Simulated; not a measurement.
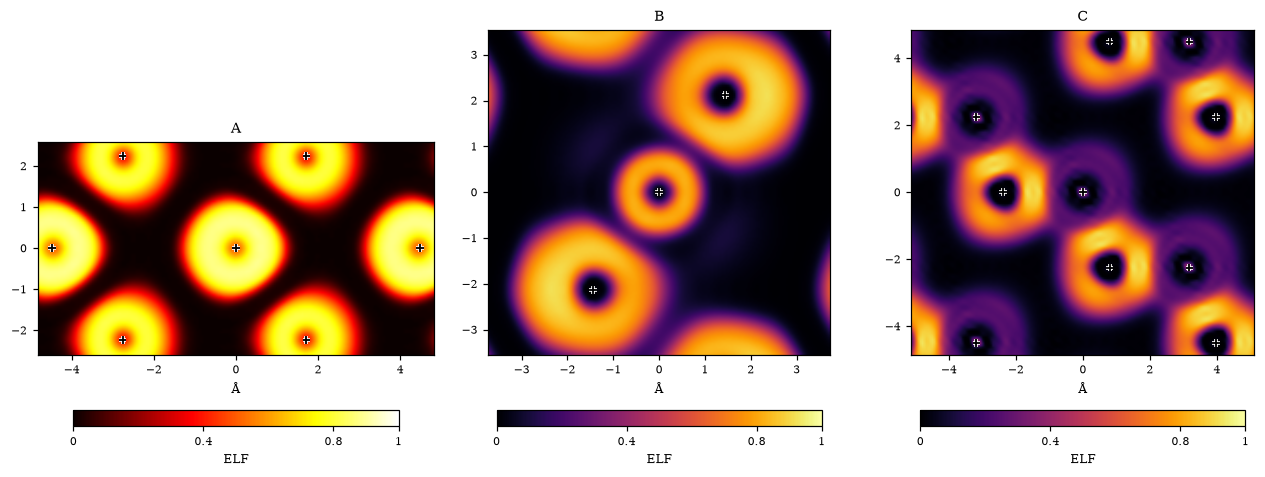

The electron localisation function of 3 systems, each on a plane through atoms (crosses mark nuclei in the plane).

Level of theory: DFT PBE, scalar-relativistic, plane waves, PAW.

System 1: KCaF3, the (001) plane of the calculation cell. Space group P4mm; a cell that goes back to a database of computed crystals (as listed there, or changed since), not necessarily the ambient phase.

```
CELL_PARAMETERS angstrom
4.47803 0.00000 0.00000
0.00000 4.47803 0.00000
0.00000 0.00000 8.95606
ATOMIC_POSITIONS crystal
K 0.56699 0.50000 0.25000
K 0.56699 0.50000 0.75000
Ca 0.98929 0.00000 0.00000
Ca 0.98929 0.00000 0.50000
F 0.95042 0.50000 0.50000
F 0.95042 0.50000 0.00000
F 0.95041 0.00000 0.25000
F 0.95041 0.00000 0.75000
F 0.48389 0.00000 0.50000
F 0.48389 0.00000 0.00000
```

System 2: GaP, the (100) plane of the calculation cell. Space group F-43m; a cell that goes back to a database of computed crystals (as listed there, or changed since), not necessarily the ambient phase.

```cif
data_structure
_symmetry_space_group_name_H-M 'P 1'
_symmetry_Int_Tables_number 1
_cell_length_a 9.5351
_cell_length_b 9.5351
_cell_length_c 9.5351
_cell_angle_alpha 109.471
_cell_angle_beta 109.471
_cell_angle_gamma 109.471
_cell_volume 667.36
loop_
_atom_site_label
_atom_site_type_symbol
_atom_site_fract_x
_atom_site_fract_y
_atom_site_fract_z
_atom_site_occupancy
Ga1 Ga 0.25000 0.50000 0.25000 1
Ga2 Ga 0.50000 0.25000 0.25000 1
Ga3 Ga 0.75000 0.00000 0.25000 1
Ga4 Ga 0.75000 0.50000 0.75000 1
Ga5 Ga 0.00000 0.50000 0.50000 1
Ga6 Ga 0.25000 0.25000 0.50000 1
Ga7 Ga 0.50000 0.00000 0.50000 1
Ga8 Ga 0.75000 0.75000 0.50000 1
Ga9 Ga 0.00000 0.75000 0.25000 1
Ga10 Ga 0.50000 0.50000 0.00000 1
Ga11 Ga 0.75000 0.25000 0.00000 1
Ga12 Ga 0.00000 0.25000 0.75000 1
Ga13 Ga 0.25000 0.00000 0.75000 1
Ga14 Ga 0.50000 0.75000 0.75000 1
Ga15 Ga 0.00000 0.00000 0.00000 1
Ga16 Ga 0.25000 0.75000 0.00000 1
P1 P 0.25000 0.50000 0.00000 1
P2 P 0.50000 0.25000 0.00000 1
P3 P 0.75000 0.00000 0.00000 1
P4 P 0.75000 0.50000 0.50000 1
P5 P 0.00000 0.50000 0.25000 1
P6 P 0.25000 0.25000 0.25000 1
P7 P 0.50000 0.00000 0.25000 1
P8 P 0.75000 0.75000 0.25000 1
P9 P 0.00000 0.75000 0.00000 1
P10 P 0.50000 0.50000 0.75000 1
P11 P 0.75000 0.25000 0.75000 1
P12 P 0.00000 0.25000 0.50000 1
P13 P 0.25000 0.00000 0.50000 1
P14 P 0.50000 0.75000 0.50000 1
P15 P 0.00000 0.00000 0.75000 1
P16 P 0.25000 0.75000 0.75000 1
```

System 3: ZrS2, the (110) plane of the conventional cell. Space group P-3m1; a cell that goes back to a database of computed crystals (as listed there, or changed since), not necessarily the ambient phase.

Question: Which map belongs to which system?

Answer: Panel A is system 1, KCaF3: the plane holds K and F. K–F (2.82 Å): the ELF is about 0 at the midpoint: a largely ionic contact. Panel B is system 3, ZrS2: the plane holds Zr and S. Zr–S (2.57 Å): the ELF peaks at about 0.85 in the valence shell of S, 0.8 Å from its nucleus, and is about 0.40 at the midpoint. Panel C is system 2, GaP: the plane holds Ga and P. Ga–P (2.38 Å): the ELF peaks at about 0.95 in the valence shell of P, 0.7 Å from its nucleus, and is about 0.75 at the midpoint.

Wall time of the runs: PBE cell relaxation (3 atoms), 1.4 s on 4 threads of Intel Xeon 6975P-C (Granite Rapids); PBE single point (2 runs, 10 to 32 atoms), 10 to 24 s each on 2 to 4 threads of Arm Neoverse V1. Launch command of the longest: `dft run input.yaml --threads 2 --pin off --max-ram 5120MiB --backend cpu --events-out ev --progress --plain --runs-dir out`. Each time covers all that its run computed. The hosts were shared, so the times are rough. The program was a development build.
